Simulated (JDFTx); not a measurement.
**Band-structure run of AlAs**

AlAs (F-43m, 2 atoms in the cell), computed with Kohn-Sham DFT of a periodic cell, PBEsol, SG15-PBE-1.2, no spin polarisation (JDFTx 1.7.0 (patched build)).

The structure derives from an entry of the Crystallography Open Database.

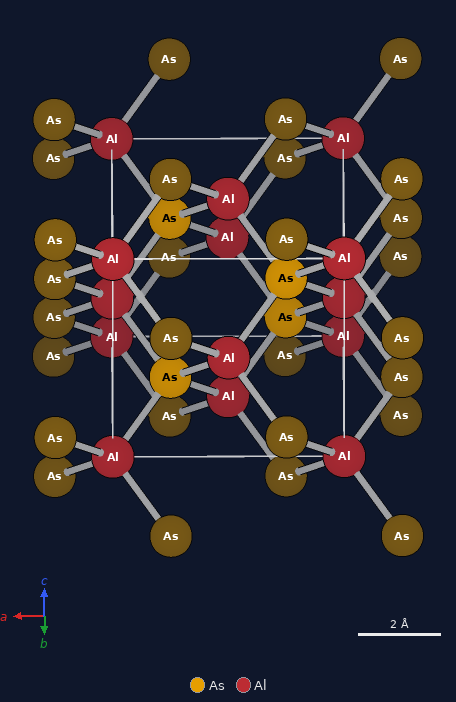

Fig. 1: The structure (ball-and-stick view of the cell 4 times as large as that of the calculation, set on its symmetry axes, seen at an oblique angle; neighbours outside the cell are drawn fainter). An atom can appear more than once, as a periodic image. Near neighbours in the periodic cell (some may lie outside the picture): As has 4 Al at 2.45 Å; Al has 4 As at 2.45 Å.

Results in brief

- outcome: converged
- space group (tolerance 0.01 Å): F-43m (216)
- electrons treated: 16
- gap on the band path: 1.23 eV
- hardware: 1 thread of Intel Xeon (Granite Rapids), 32 GiB of memory available, shared host
- wall time: 27 s
- peak memory: 0.1 GiB

Notes

Points of doubt noted for this run: coarse mesh.

Input
```
lattice \
    0.0000000000     5.3486808231     5.3486808231 \
    5.3486808231     0.0000000000     5.3486808231 \
    5.3486808231     5.3486808231     0.0000000000
coords-type Lattice
ion As     0.7500000000     0.7500000000     0.7500000000 1
ion Al     0.0000000000     0.0000000000     0.0000000000 1

ion-species pseudo/As.upf
ion-species pseudo/Al.upf
elec-cutoff 40 320
elec-ex-corr gga-PBEsol
elec-smearing Fermi 0.0018374661
elec-n-bands 14
electronic-minimize nIterations 30 energyDiffThreshold 1e-06
davidson-band-ratio 1.3
forces-output-coords Cartesian
include path.kpoints
symmetries none
fix-electron-density run.$VAR

dump-name bands.$VAR
dump End Ecomponents EigStats BandEigs Kpoints Forces
```

File path.kpoints
```
kpoint +0.0000000000 +0.0000000000 +0.0000000000 0.020000000000
kpoint +0.0714285714 +0.0000000000 +0.0714285714 0.020000000000
kpoint +0.1428571429 +0.0000000000 +0.1428571429 0.020000000000
kpoint +0.2142857143 +0.0000000000 +0.2142857143 0.020000000000
kpoint +0.2857142857 +0.0000000000 +0.2857142857 0.020000000000
kpoint +0.3571428571 +0.0000000000 +0.3571428571 0.020000000000
kpoint +0.4285714286 +0.0000000000 +0.4285714286 0.020000000000
kpoint +0.5000000000 +0.0000000000 +0.5000000000 0.020000000000
kpoint +0.5000000000 +0.0833333333 +0.5833333333 0.020000000000
kpoint +0.5000000000 +0.1666666667 +0.6666666667 0.020000000000
kpoint +0.5000000000 +0.2500000000 +0.7500000000 0.020000000000
kpoint +0.4375000000 +0.3125000000 +0.7500000000 0.020000000000
kpoint +0.3750000000 +0.3750000000 +0.7500000000 0.020000000000
kpoint +0.3281250000 +0.3281250000 +0.6562500000 0.020000000000
kpoint +0.2812500000 +0.2812500000 +0.5625000000 0.020000000000
kpoint +0.2343750000 +0.2343750000 +0.4687500000 0.020000000000
kpoint +0.1875000000 +0.1875000000 +0.3750000000 0.020000000000
kpoint +0.1406250000 +0.1406250000 +0.2812500000 0.020000000000
kpoint +0.0937500000 +0.0937500000 +0.1875000000 0.020000000000
kpoint +0.0468750000 +0.0468750000 +0.0937500000 0.020000000000
kpoint +0.0000000000 +0.0000000000 +0.0000000000 0.020000000000
kpoint +0.0833333333 +0.0833333333 +0.0833333333 0.020000000000
kpoint +0.1666666667 +0.1666666667 +0.1666666667 0.020000000000
kpoint +0.2500000000 +0.2500000000 +0.2500000000 0.020000000000
kpoint +0.3333333333 +0.3333333333 +0.3333333333 0.020000000000
kpoint +0.4166666667 +0.4166666667 +0.4166666667 0.020000000000
kpoint +0.5000000000 +0.5000000000 +0.5000000000 0.020000000000
kpoint +0.5250000000 +0.4500000000 +0.5250000000 0.020000000000
kpoint +0.5500000000 +0.4000000000 +0.5500000000 0.020000000000
kpoint +0.5750000000 +0.3500000000 +0.5750000000 0.020000000000
kpoint +0.6000000000 +0.3000000000 +0.6000000000 0.020000000000
kpoint +0.6250000000 +0.2500000000 +0.6250000000 0.020000000000
kpoint +0.5625000000 +0.2500000000 +0.6875000000 0.020000000000
kpoint +0.5000000000 +0.2500000000 +0.7500000000 0.020000000000
kpoint +0.5000000000 +0.2916666667 +0.7083333333 0.020000000000
kpoint +0.5000000000 +0.3333333333 +0.6666666667 0.020000000000
kpoint +0.5000000000 +0.3750000000 +0.6250000000 0.020000000000
kpoint +0.5000000000 +0.4166666667 +0.5833333333 0.020000000000
kpoint +0.5000000000 +0.4583333333 +0.5416666667 0.020000000000
kpoint +0.5000000000 +0.5000000000 +0.5000000000 0.020000000000
kpoint +0.4791666667 +0.4791666667 +0.5416666667 0.020000000000
kpoint +0.4583333333 +0.4583333333 +0.5833333333 0.020000000000
kpoint +0.4375000000 +0.4375000000 +0.6250000000 0.020000000000
kpoint +0.4166666667 +0.4166666667 +0.6666666667 0.020000000000
kpoint +0.3958333333 +0.3958333333 +0.7083333333 0.020000000000
kpoint +0.3750000000 +0.3750000000 +0.7500000000 0.020000000000
kpoint +0.6250000000 +0.2500000000 +0.6250000000 0.020000000000
kpoint +0.5833333333 +0.1666666667 +0.5833333333 0.020000000000
kpoint +0.5416666667 +0.0833333333 +0.5416666667 0.020000000000
kpoint +0.5000000000 +0.0000000000 +0.5000000000 0.020000000000
```

Launch command:
```bash
jdftx -c 1 -i bands.in -o bands.out
```

The program's output
```
*************** JDFTx 1.7.0 (patched build) ***************

Input parsed successfully to the following command list (including defaults):
[... the input with its defaults ...]

---------- Initializing the Grid ----------
R =
[            0      5.34868      5.34868  ]
[      5.34868            0      5.34868  ]
[      5.34868      5.34868            0  ]
unit cell volume = 306.034
G =
[  -0.587358   0.587358   0.587358  ]
[   0.587358  -0.587358   0.587358  ]
[   0.587358   0.587358  -0.587358  ]
Minimum fftbox size, Smin = [  64  64  64  ]
Chosen fftbox size, S = [  64  64  64  ]

---------- Initializing tighter grid for wavefunction operations ----------
R =
[            0      5.34868      5.34868  ]
[      5.34868            0      5.34868  ]
[      5.34868      5.34868            0  ]
unit cell volume = 306.034
G =
[  -0.587358   0.587358   0.587358  ]
[   0.587358  -0.587358   0.587358  ]
[   0.587358   0.587358  -0.587358  ]
Minimum fftbox size, Smin = [  44  44  44  ]
Chosen fftbox size, S = [  48  48  48  ]

---------- Exchange Correlation functional ----------
Initalized PBEsol GGA exchange.
Initalized PBEsol GGA correlation.

---------- Setting up pseudopotentials ----------
Width of ionic core gaussian charges (only for fluid interactions / plotting) set to 0

Reading pseudopotential file 'pseudo/As.upf':
  'As' pseudopotential, 'PBE' functional
  Generated using ONCVPSP code by D. R. Hamann
  5 valence electrons, 0 orbitals, 6 projectors, 602 radial grid points, with lMax = 2
  Core radius for overlap checks: 2.53 bohrs.

Reading pseudopotential file 'pseudo/Al.upf':
  'Al' pseudopotential, 'PBE' functional
  Generated using ONCVPSP code by D. R. Hamann
  11 valence electrons, 0 orbitals, 4 projectors, 602 radial grid points, with lMax = 1
  Core radius for overlap checks: 2.11 bohrs.

Initialized 2 species with 2 total atoms.

Folded 50 k-points by 1x1x1 to 50 k-points.

---------- Setting up k-points, bands, fillings ----------
No reducable k-points.
Computing the number of bands and number of electrons
Calculating initial fillings.
nElectrons:  16.000000   nBands: 14   nStates: 50

----- Setting up reduced wavefunction bases (one per k-point) -----
average nbasis = 3699.520 , ideal nbasis = 3697.890

---------- Setting up ewald sum ----------
Optimum gaussian width for ewald sums = 2.429278 bohr.
Real space sum over 1331 unit cells with max indices [  5  5  5  ]
Reciprocal space sum over 2197 terms with max indices [  6  6  6  ]

---------- Allocating electronic variables ----------
Reading n from file 'run.n' ... done
Initializing wave functions:  (No orbitals for LCAO)  bandwidth-limited random numbers

----------- Band structure minimization -------------
Minimization will be done independently for each quantum number.

---- Minimization of quantum number:     0  [ +0.0000000 +0.0000000 +0.0000000 ]  0.040000000 ----
BandDavidson: Iter:   0  Eband: +0.187715902530386
BandDavidson: Iter:   1  Eband: -0.062435002437748  dEband: -2.501509e-01
BandDavidson: Iter:   2  Eband: -0.220999551226913  dEband: -1.585645e-01
BandDavidson: Iter:   3  Eband: -0.266377238171262  dEband: -4.537769e-02
[... 704 lines of inner loops ...]
BandDavidson: Iter:  10  Eband: -0.268995285174463  dEband: -1.337065e-06
BandDavidson: Iter:  11  Eband: -0.268995593553029  dEband: -3.083786e-07
BandDavidson: Converged (dEband<1.000000e-06)
	FillingsUpdate:  mu: +0.244492199  nElectrons: 16.000000

Dumping 'bands.eigStats' ...
	eMin: -3.554336 at state 1 ( [ +0.071429 +0.000000 +0.071429 ] spin 0 )
	HOMO: +0.220785 at state 0 ( [ +0.000000 +0.000000 +0.000000 ] spin 0 )
	mu  : +0.244492
	LUMO: +0.265897 at state 49 ( [ +0.500000 +0.000000 +0.500000 ] spin 0 )
	eMax: +0.684226 at state 49 ( [ +0.500000 +0.000000 +0.500000 ] spin 0 )
	HOMO-LUMO gap: +0.045112
	Optical gap  : +0.069715 at state 0 ( [ +0.000000 +0.000000 +0.000000 ] spin 0 )
Done!
```
